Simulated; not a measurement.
System: IrW (slab).

Input file:

```
crystal:
  lattice:
    - [2.7820486715, 0.0, 0.0]
    - [0.0, 4.4850868745, 0.0]
    - [0.0, 0.0, 27.8933729311]
  atoms:
    - { symbol: W, position: [0.0, 0.25, 0.2688810714] }
    - { symbol: Ir, position: [0.5, 0.75, 0.295244712] }
    - { symbol: Ir, position: [0.5, 0.25, 0.3566520156] }
    - { symbol: W, position: [0.0, 0.75, 0.3830156561] }
    - { symbol: W, position: [0.0, 0.25, 0.4429327077] }
    - { symbol: Ir, position: [0.5, 0.75, 0.4692963482] }
    - { symbol: Ir, position: [0.5, 0.25, 0.5307036518] }
    - { symbol: W, position: [0.0, 0.75, 0.5570672923] }
    - { symbol: W, position: [0.0, 0.25, 0.6169843439] }
    - { symbol: Ir, position: [0.5, 0.75, 0.6433479844] }
    - { symbol: Ir, position: [0.5, 0.25, 0.704755288] }
    - { symbol: W, position: [0.0, 0.75, 0.7311189286] }
basis:
  ecutwfc: 420
kpoints:
  mp_grid: { grid: [12, 8, 1] }
hamiltonian:
  xc: pbe
scf:
  occupations: { method: gaussian, width: 0.1 }
output:
  forces: true
  eigenvalues: true
  write_density: true
  write_potential: true
  elf: true
  volumetric_format: npy
relax:
  adjacent_minimum: "off"
  f_tol: 0.02
  max_steps: 60
efield:
  axis: 3
  dipole_correction: true
  ramp_width: 0.04
```

Launched as:

```sh
dft run input.yaml --threads 4 --pin off --max-ram 10240MiB --backend cpu --events-out ev --progress --plain --runs-dir out
```

The fields are those of the run's last geometry, not of the input's.

Computed without spin polarisation.

All numbers below come from an electronic-structure code, DFT PBE, scalar-relativistic, plane waves, PAW.

**What will maps of the valence pseudo-density and electron localisation function show?**

Ir–W (2.74 Å): the density is about 0.43 e/Å³ at the midpoint; the ELF is about 0.40 at the midpoint.

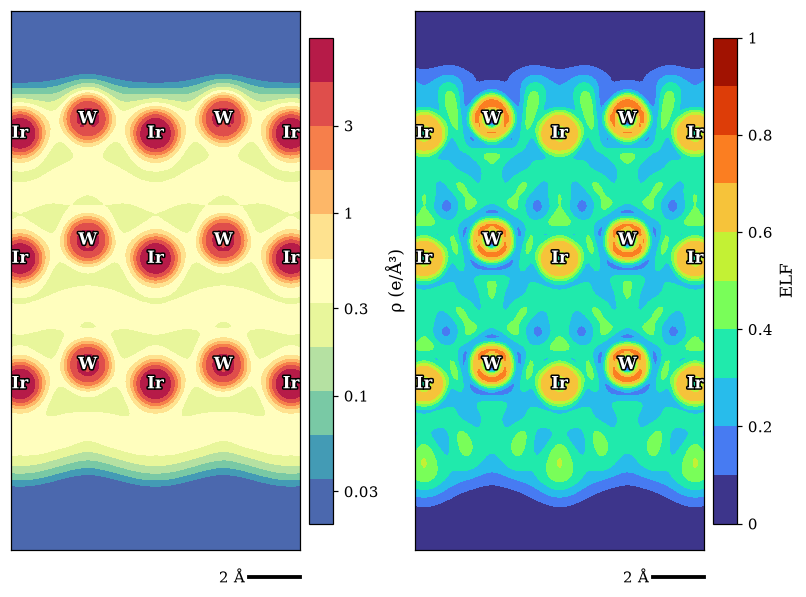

Computed valence pseudo-density and electron localisation function on the (11̄0) plane of the calculation cell, a cut from vacuum to vacuum, in this order. 

Core electrons are frozen (PAW), and the valence fields are smoothed inside the atomic spheres.

The PBE relaxation behind this (12 atoms in its input) took 5 min of wall time on 4 threads of Arm Neoverse V1, with a peak memory of 1.6 GiB. The host was shared with other jobs. The program was a development build.
